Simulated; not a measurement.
A periodic structure is given below.

```
Bi Au
1.0
     8.02648    0.00000    0.00000
     0.00000    8.02648    0.00000
     0.00000    0.00000    8.02648
Bi Au
8 16
Direct
  0.50000 0.00000 0.50000
  0.25000 0.25000 0.25000
  0.50000 0.50000 0.00000
  0.25000 0.75000 0.75000
  0.00000 0.00000 0.00000
  0.75000 0.25000 0.75000
  0.00000 0.50000 0.50000
  0.75000 0.75000 0.25000
  0.37500 0.87500 0.12500
  0.37500 0.62500 0.37500
  0.12500 0.62500 0.12500
  0.12500 0.87500 0.37500
  0.37500 0.37500 0.62500
  0.37500 0.12500 0.87500
  0.12500 0.12500 0.62500
  0.12500 0.37500 0.87500
  0.87500 0.87500 0.62500
  0.87500 0.62500 0.87500
  0.62500 0.62500 0.62500
  0.62500 0.87500 0.87500
  0.87500 0.37500 0.12500
  0.87500 0.12500 0.37500
  0.62500 0.12500 0.12500
  0.62500 0.37500 0.37500
```

Q: Interpret the file: composition, symmetry and coordination.

A: The stoichiometry is BiAu$_{2}$. It belongs to space group Fd-3m (No. 227) and has a face-centred cubic lattice. In terms of structure types, this is cubic Laves phase (C15, MgCu₂ type). It has 24 atoms to the cell (8 Bi, 16 Au). The Bi atoms are each bonded to twelve Au at 3.33 Å. Around each Au lie six Bi and six Au (3.33 Å to Bi, 2.84 Å to Au). The bonds build a three-dimensional framework.

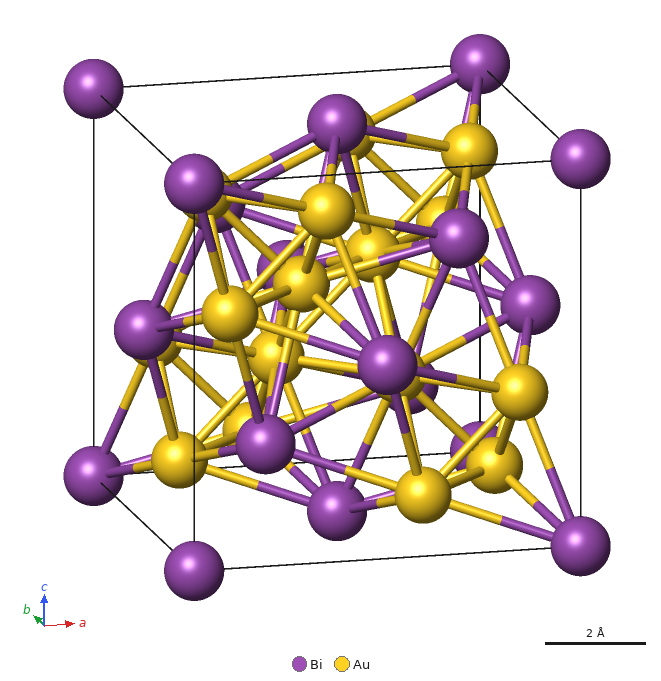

Shown here is a ball-and-stick view of the crystal, taken slightly off an axis. The frame is the conventional unit cell; atoms at its boundary are shown with their periodic copies. Colours: bismuth purple, gold yellow.

The cell started as a structure listed in the Materials Project. Earlier steps of the study may have refined or changed the cell and positions. The program was used for an electronic-structure calculation on it.

The PBE+D3(BJ) single point behind this (6 atoms in its input) took 1.1 s of wall time on one thread of AMD EPYC 9R45 (Zen 5), with a peak memory of 0.46 GiB. Launch command: `dft run input.yaml --threads 1 --pin off --max-ram 2048MiB --backend cpu --events-out ev --progress --plain --runs-dir out`. The host was shared, and the program was a development build.
